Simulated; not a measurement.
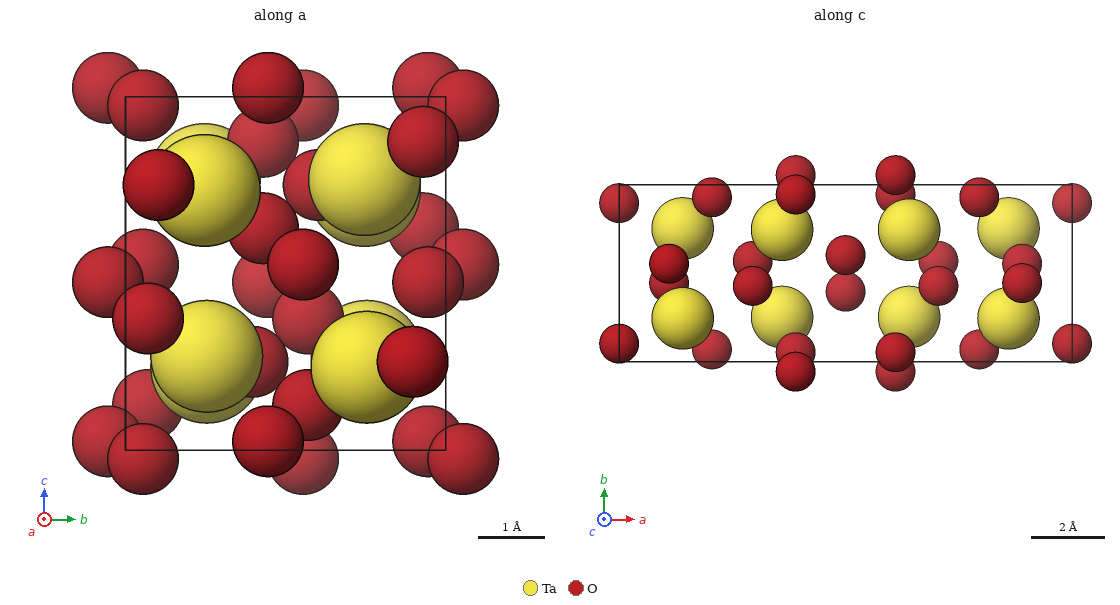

The figure gives a spheres-only picture of the atoms, viewed along the a axis and along the c axis. The conventional unit cell is outlined; an atom on or near a face, edge or corner is repeated at each equivalent position.

Ta2O5, space group C2/c (No. 15), a = 12.82 Å, b = 4.87 Å, c = 5.53 Å, α = 90.00°, β = 103.83°, γ = 90.00°.

Method used: DFT r2SCAN, scalar-relativistic, plane waves, PAW. It ran with a 500 eV plane-wave basis, k-points about 0.29 Å⁻¹ apart, Gaussian smearing of 0.02 eV, no spin polarisation.

**What is the band gap, if any?**

An insulator at this level, with a gap of 3.69 eV on the k-mesh (the true edges may lie between mesh points, so the gap can be somewhat smaller).

Origin of the cell: a measured structure from the Crystallography Open Database. Earlier steps of the study, as a rule a relaxation of our own, may have changed the cell and positions, so they can lie some per cent off the listed ones. A calculation with the program used it as input.

Cost: the run behind this (14 atoms in its input, 2 SCF iterations) took 34 s (wall time) on 4 threads of Intel Xeon at 2.5 GHz (Skylake/Cascade Lake), with a peak memory of 1.4 GiB. The host was shared, so the time is rough. The program was a development build.
